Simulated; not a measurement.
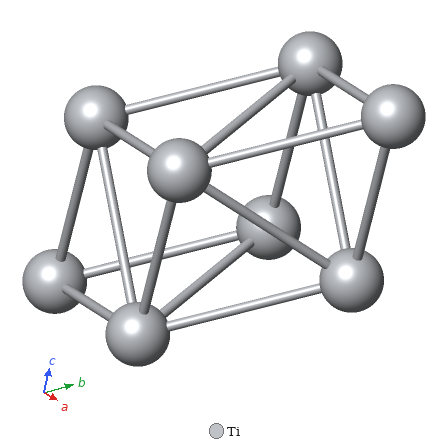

System: Ti, space group Fm-3m (No. 225). The picture shows the cell.

Starting cell:
```
CELL_PARAMETERS angstrom
0.00000 2.06009 2.06009
2.06009 0.00000 2.06009
2.06009 2.06009 0.00000
ATOMIC_POSITIONS crystal
Ti 0.00000 0.00000 0.00000
```

One of the inputs:
```
crystal:
  lattice:
    - [0.0, 2.0600913449, 2.0600913449]
    - [2.0600913449, 0.0, 2.0600913449]
    - [2.0600913449, 2.0600913449, 0.0]
  atoms:
    - { symbol: Ti, position: [0.0, 0.0, 0.0] }
basis:
  ecutwfc: 420
kpoints:
  mp_grid: { grid: [20, 20, 20] }
hamiltonian:
  xc: pbe
scf:
  occupations: { method: fermi_dirac, width: 0.15 }
output:
  eigenvalues: true
phonons:
  method: dfpt
  eigenvectors: true
  qmesh: [2, 2, 2]
  temperatures: { t_max: 1000, t_step: 100 }
  qpath:
    path:
      - [[0.0, 0.0, 0.0], [0.5, 0.0, 0.5], [0.625, 0.25, 0.625]]
      - [[0.375, 0.375, 0.75], [0.0, 0.0, 0.0], [0.5, 0.5, 0.5], [0.5, 0.25, 0.75], [0.5, 0.0, 0.5]]
    npoints: 8
```

Command:
```bash
dft run input.yaml --threads 1 --pin off --max-ram 3072MiB --backend cpu --events-out ev --progress --plain --runs-dir out
```

How it was computed, with an electronic-structure code: mode Grüneisen parameters, minus d ln(frequency) over d ln(volume), from cells at 0.98 and 1.02 times the rest volume with shape and atoms relaxed, modes matched by rank; plane waves with PAW datasets, Γ-centred k mesh. Level: PBE, no spin polarisation.

wave cutoff 420 eV; k mesh 20×20×20; occupations Fermi–Dirac; smearing width 0.15 eV; phonon method linear response; q mesh 2×2×2.

Predict the mode Grüneisen parameters against frequency.

They run from −0.22 to 3.30; 2 of the 6 modes have negative values and soften under compression.

```tsv
at	frequency (cm⁻¹)	γ
(0 0 -0.5)	94.9	-0.22
(0 0 -0.5)	94.9	-0.22
(0 0 -0.5)	178.6	3.30
(0 -0.5 -0.5)	184.7	0.80
(0 -0.5 -0.5)	184.7	0.80
(0 -0.5 -0.5)	206.9	2.96
```

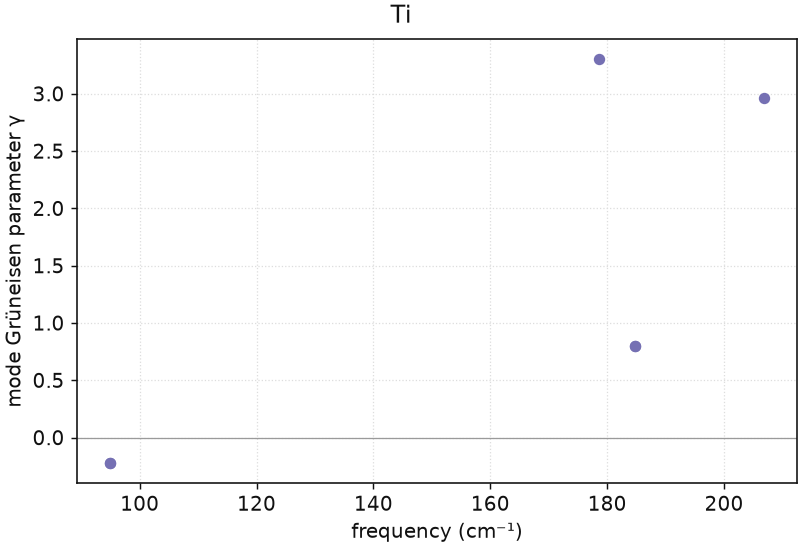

Note: metal sensitive to the k mesh.

Wall times: PBE single point (2 runs), 2.9 to 3.7 s each; PBE cell relaxation, 14 s; PBE phonon run (3 runs), 88 to 91 s each. They ran on one thread of Intel Xeon Platinum 8259CL (Skylake/Cascade Lake). The times give a sense of scale, and aren't a controlled comparison. The hosts were shared, and the program was a development build.
